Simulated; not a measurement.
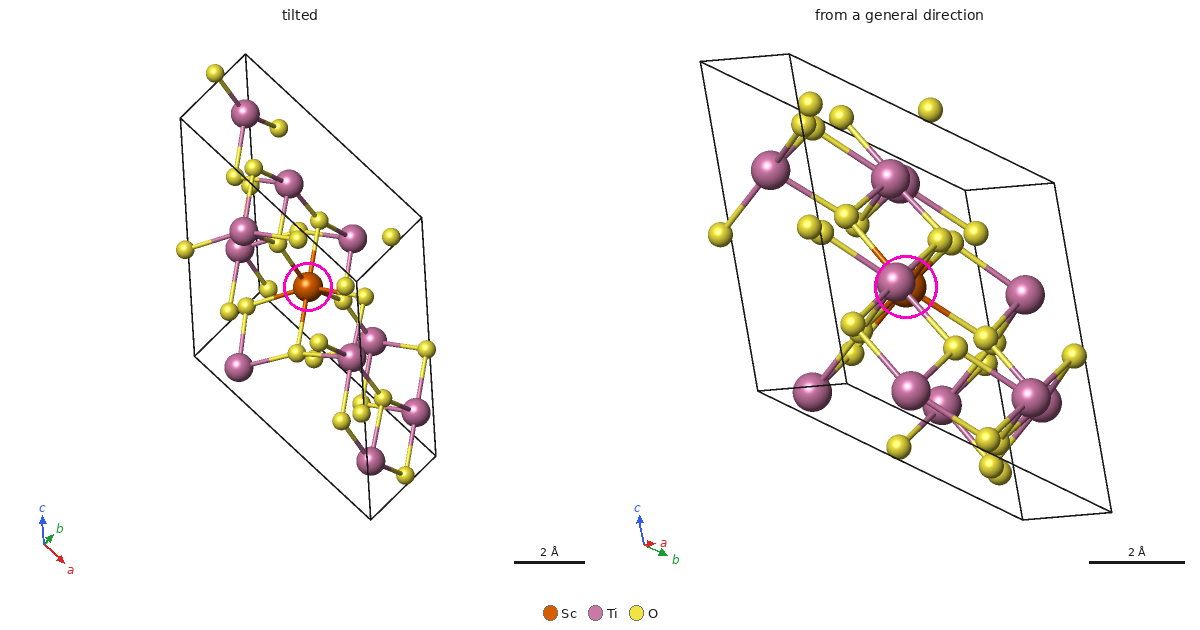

Ball-and-stick representation of a periodic structure, projected slightly off an axis and from a general direction. The lines enclose the supercell; boundary atoms appear with their images. The host is TiO$_{2}$, in a cell of 30 sites, and the cell carries a charge of -1. A ring marks the defect's site.

What defect is present?

Scandium on a titanium site (a substitutional impurity). It is bonded to six O at about 2.0 to 2.1 Å. Not all metal-metal contacts are counted.

The atoms were relaxed in the host's cell with the program, DFT PBEsol, scalar-relativistic, plane waves, PAW.

Timing: the PBEsol relaxation behind this (30 atoms in its input) took 18 s of wall time on 8 threads of Arm Neoverse V1, with a peak memory of 1.1 GiB. The machine was shared with other jobs. The program was a development build.
